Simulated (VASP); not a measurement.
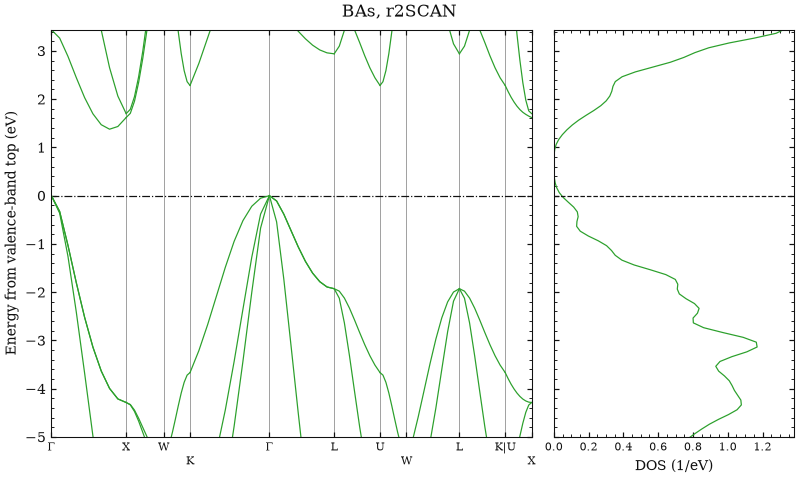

Band structure and density of states. Energies are counted from the top of the valence band. The DOS curve is built from the levels of the k mesh with Gaussians 0.55 eV wide, which also blur the band edges; ripples of that width can come from the mesh.

**What lattice type does the k path imply?**

A face-centred cubic lattice: the path Γ–X–W–K–Γ–L–U–W–L–K|U–X runs through the special points of its Brillouin zone.

System: zincblende BAs, space group F-43m, 2 atoms in the primitive cell.

```
B As
1.0
     0.00000    2.39317    2.39317
     2.39317    0.00000    2.39317
     2.39317    2.39317    0.00000
B As
1 1
Direct
  0.00000 0.00000 0.00000
  0.75000 0.75000 0.75000
```

Method: r2SCAN, VASP PAW PBE potentials, release 64 (B, As), no spin polarisation, no spin-orbit coupling, 9×9×9 k mesh, 520 eV cutoff, Gaussian smearing of 0.02 eV (VASP 6.6.1).

**Read off the fundamental gap and say whether it is direct.**

The material is gapped. The gap along this path is 1.38 eV and indirect, from the valence-band top at Γ to the conduction-band bottom between Γ and X; the smallest direct gap is 3.44 eV, at Γ.

**How many bands meet at the valence-band top?**

Three bands meet at the valence-band top at Γ: it is triply degenerate (spin aside).

**What are the direct gaps at K, X and U?**

The direct gaps are 5.95 eV at K, 5.91 eV at X and 5.95 eV at U.

The PAW data sets were made with another functional. Spin-orbit coupling is left out, which matters for As. LDA, GGA and most meta-GGA functionals understate gaps. The cell was derived from a database entry in an earlier step, so it needn't be the measured one.

Time and hardware: the r2SCAN band structure behind this (2 atoms in its input) took 73 s on one MPI rank of Intel Xeon Platinum 8488C (Sapphire Rapids). Command: `mpirun -np 1 vasp_std > vasp.out`. The host was shared, so the time is rough.
